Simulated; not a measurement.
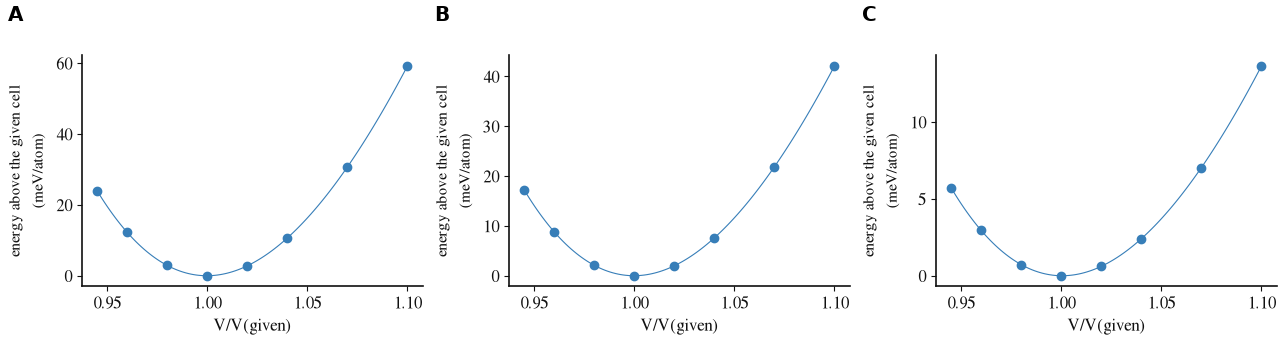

Each panel shows the energy above the given cell against V/V(given) for one of these solids: LaAlGe, I4_1md (No. 109), 23.7 Å³/atom; RbCl, Fm-3m (No. 225), 37.6 Å³/atom; SbRh, F-43m (No. 216), 25.7 Å³/atom.

Calculation: plane-wave density functional theory, PAW datasets, Gaussian smearing 0.05 eV: equation of state, the given cell scaled in volume with shape and atoms relaxed at each volume (as far as symmetry leaves them free); third-order Birch-Murnaghan fit. Level: PBE, no spin polarisation.

Which panel belongs to which solid?

Answer. A is SbRh (energy above the given cell from 0.00 meV/atom to 59.24 meV/atom, V0 25.72 Å³/atom, B0 88.9 GPa); B is LaAlGe (energy above the given cell from 0.00 meV/atom to 42.11 meV/atom, V0 23.68 Å³/atom, B0 69.1 GPa); C is RbCl (energy above the given cell from 0.00 meV/atom to 13.65 meV/atom, V0 37.58 Å³/atom, B0 14.2 GPa).

Timing: 24 of the runs behind this (inputs of 2 to 6 atoms) took 1.4 to 89 s of wall time each (median 2.8 s), on 2 to 4 threads of various AMD EPYC and Arm Neoverse processors. The hosts were shared with other jobs. The program was a development build.
